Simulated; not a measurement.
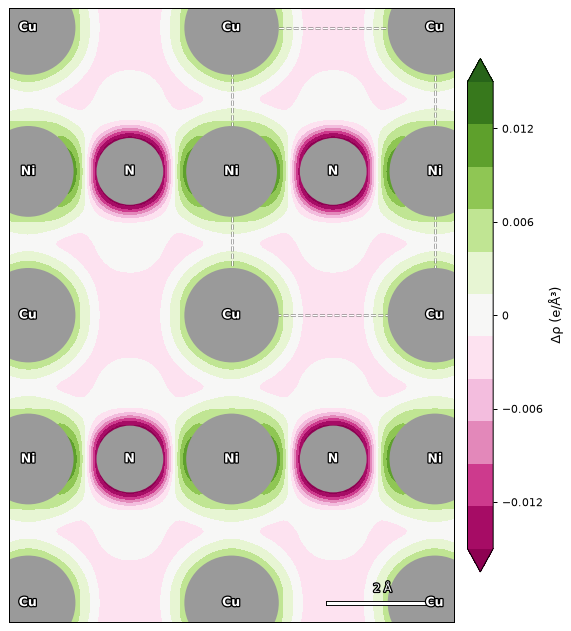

CuNi₃N: difference of two self-consistent densities at the same geometry, ρ(LDA) − ρ(PBE), on the (011) plane of the conventional cell. Grey discs cover the cores, where the PAW densities can't be compared. Cores are masked to 0.9 Å (Cu), 0.8 Å (Ni) and 0.6 Å (N).

Space group Pm-3m; spin-polarised. The cell comes from a database of computed structures, not from a measurement.

Both runs: unnamed code, scalar-relativistic, plane waves and PAW, same cutoff, k-points and PAW files (made with PBE).

Question: How does the change of level move the electrons?

Answer: Against PBE, and outside the masked cores, the largest gain lies at the edge of the masked core of Ni, and the largest loss lies at the edge of the masked core of N.
Bader charges are Cu +0.03, Ni +0.38 and N −1.18 e with PBE and Cu +0.02, Ni +0.36 and N −1.12 e with LDA.
At this volume the pressure is 7 GPa with PBE and −11 GPa with LDA.
The integrated |spin density| goes from 0.8 to 0.0 μB in the cell of the calculation, and part of the map comes from this change.

Run times: 76 s (LDA) and 59 s (base cell), on 2 threads of Arm Neoverse N1, with other jobs on the host.
